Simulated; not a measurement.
HfO2

Input

```
crystal:
  lattice:
    - [3.6043048131, 0.0, 0.0]
    - [0.0, 3.6043048131, 0.0]
    - [0.0, 0.0, 5.2639671549]
  atoms:
    - { symbol: Hf, position: [0.4924369095, 0.5, 0.5] }
    - { symbol: Hf, position: [-0.0075630905, 0.0, 0.0] }
    - { symbol: O, position: [0.0011415256, 0.5, 0.6932521152] }
    - { symbol: O, position: [0.5011415256, 0.0, 0.8067478848] }
    - { symbol: O, position: [0.5832338039, 0.0, 0.3067478848] }
    - { symbol: O, position: [0.0832338039, 0.5, 0.1932521152] }
basis:
  ecutwfc: 420
kpoints:
  mp_grid: { grid: [6, 6, 4] }
hamiltonian:
  xc: pbe
scf:
  occupations: { method: gaussian, width: 0.05 }
output:
  forces: true
  stress: true
  eigenvalues: true
  write_density: true
  write_potential: true
  elf: true
  volumetric_format: npy
```

Run with:

```sh
dft run input.yaml --threads 2 --pin off --max-ram 5120MiB --backend cpu --events-out ev --progress --plain --runs-dir out
```

Below, planes, directions and counts refer to the conventional cell (a = 3.60 Å, b = 5.26 Å, c = 3.60 Å, α = 90.00°, β = 90.00°, γ = 90.00°).

Space group Pmn2₁; a cell that goes back to a database of computed crystals (as listed there, or changed since), not necessarily the ambient phase; not relaxed (largest force 0.6 eV/Å).

Computed with an electronic-structure code, DFT PBE, scalar-relativistic, plane waves, PAW.

In a PAW calculation such maps are meaningful between the atoms, not at the nuclei.

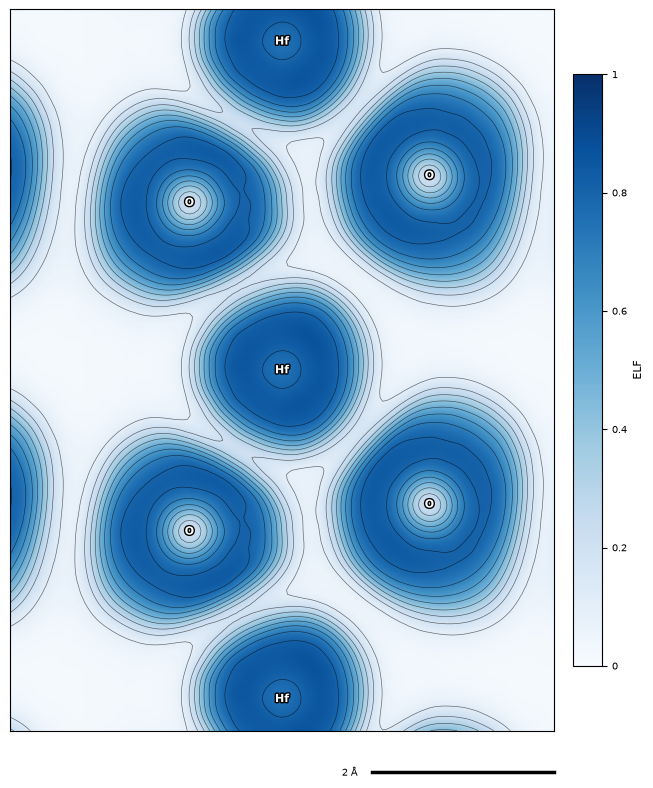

Figure 1. Electron localisation function on the (100) plane of the conventional cell.

What does the map show?

- The section cuts through Hf and O sites.
- Hf–O (2.04 Å): the ELF peaks at about 0.85 in the valence shell of O, 0.6 Å from its nucleus, and drops to about 0.20 between the two atoms: no localised pair shows between them.
- Hf–O (2.10 Å): the ELF peaks at about 0.85 in the valence shell of O, 0.6 Å from its nucleus, and drops to about 0.20 between the two atoms (no shared electron pair shows on this line).
- Hf–O (2.19 Å): the ELF peaks at about 0.85 in the valence shell of O, 0.6 Å from its nucleus, and drops to about 0.15 between the two atoms; no shared electron pair shows on this line.
- The features right at Hf lie inside the PAW spheres, where the map follows smoothed inner orbitals and isn't to be read closely.

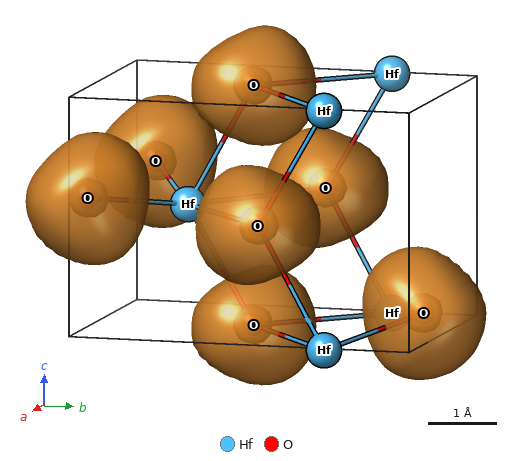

Figure 2. Isosurface of the ELF at 0.6 (orange), seen slightly off an axis. Only the valence region is drawn (cores and ρ < 0.01 e/Å³ removed). Sticks mark near contacts.

Where are the electrons localised?

The surface consists of four regions wrapped around O (the valence shell of each), counted in one cell of 6 atoms. Any copies at cell faces, edges or corners count once.

Does the calculation give a band gap?

It is gapped, with a Kohn–Sham gap of 4.4 eV on the k-point mesh, an upper bound to the gap of this method.

Run time: a run of the PBE single point behind this (6 atoms in its input) needed 9 s of wall time on 2 threads of Arm Neoverse V2, with a peak memory of 0.38 GiB. The host was shared, so the time is rough. The program was a development build.
